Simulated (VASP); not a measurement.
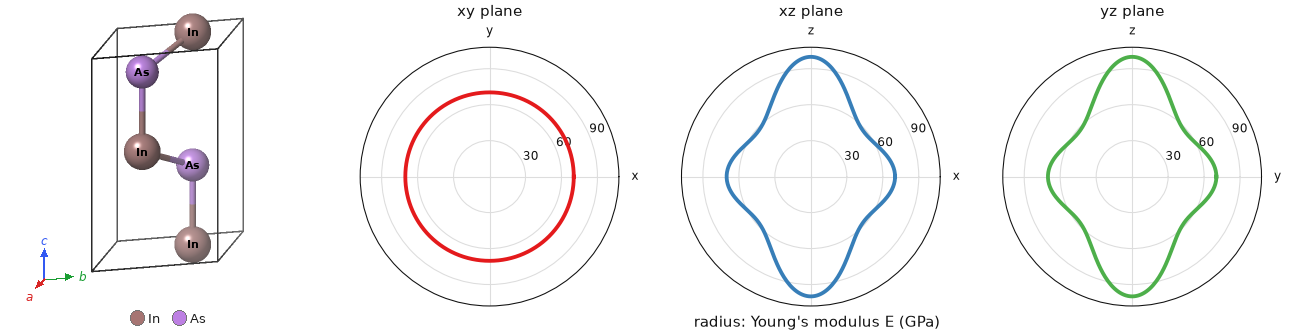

Plotted: Young's modulus as a function of direction in the xy, xz and yz planes for InAs, space group P6_3mc (No. 186). The cell is drawn beside the plot.

The given structure:
```
CELL_PARAMETERS angstrom
4.26028 0.00000 0.00000
-2.13014 3.68951 0.00000
0.00000 0.00000 6.99709
ATOMIC_POSITIONS crystal
In 0.33333 0.66667 0.00070
In 0.66667 0.33333 0.50070
As 0.33333 0.66667 0.37480
As 0.66667 0.33333 0.87480
```

How it was computed, with VASP 6.6.1: plane-wave DFT, no spin polarisation; elastic constants in Voigt order on the axes of the given cell. Level: LDA.

k mesh 5×5×3; occupations Fermi–Dirac; smearing width 0.05 eV; potentials VASP PAW LDA potentials, recommended; wave cutoff 600 eV; read at relaxed cell.

The cell shown is the relaxed one, at which the result was read.

How anisotropic is Young's modulus?

Answer. Over all directions E runs from 58 to 100 GPa, a ratio of 1.73.

What is E along the Cartesian axes and along their diagonal?

Answer. E is 70 GPa along x, 70 GPa along y and 100 GPa along z, and 58 GPa along the body diagonal x + y + z.

Cost: the LDA elastic-constant run behind this (4 atoms in its input) took 17 min of wall time on one MPI rank of Intel Xeon Platinum 8375C (Ice Lake). The command was `mpirun -np 1 vasp_std > vasp.out`. The host was shared with other jobs.
